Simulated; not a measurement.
System: Se.

```xyz
4
Lattice="-2.7786 0.0000 0.0000 -1.3893 4.4545 -4.7167 -1.3893 -4.4545 -4.7167" Properties=species:S:1:pos:R:3 pbc="T T T"
Se   -2.7786    0.5049   -8.2542
Se   -2.7786    0.5049   -3.5375
Se   -2.7786   -0.5049   -5.8959
Se   -2.7786   -0.5049   -1.1792
```

Space group Cmcm; a cell that goes back to a database of computed crystals (as listed there, or changed since), not necessarily the ambient phase.

All numbers below come from DFT PBE, scalar-relativistic, plane waves, PAW.

> What will maps of the valence pseudo-density and electron localisation function show?

Se–Se (2.78 Å): ρ at the midpoint is about 0.33 e/Å³; the ELF is about 0.45 at the midpoint.

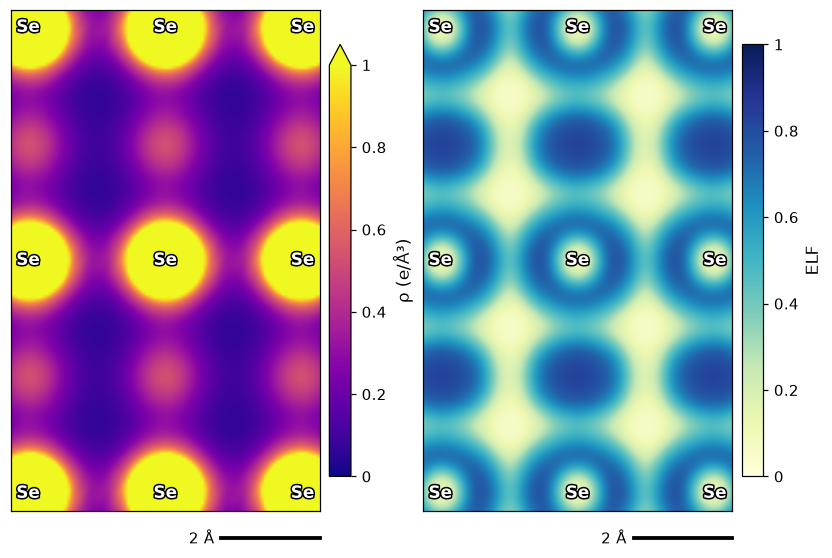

Computed valence pseudo-density and electron localisation function on the (011̄) plane of the calculation cell, in this order. 

Time and hardware: the PBE single point behind this (4 atoms in its input) took 83 s of wall time on one thread of Arm Neoverse V1, with a peak memory of 0.95 GiB. The host was shared, so the time is rough. The program was a development build.
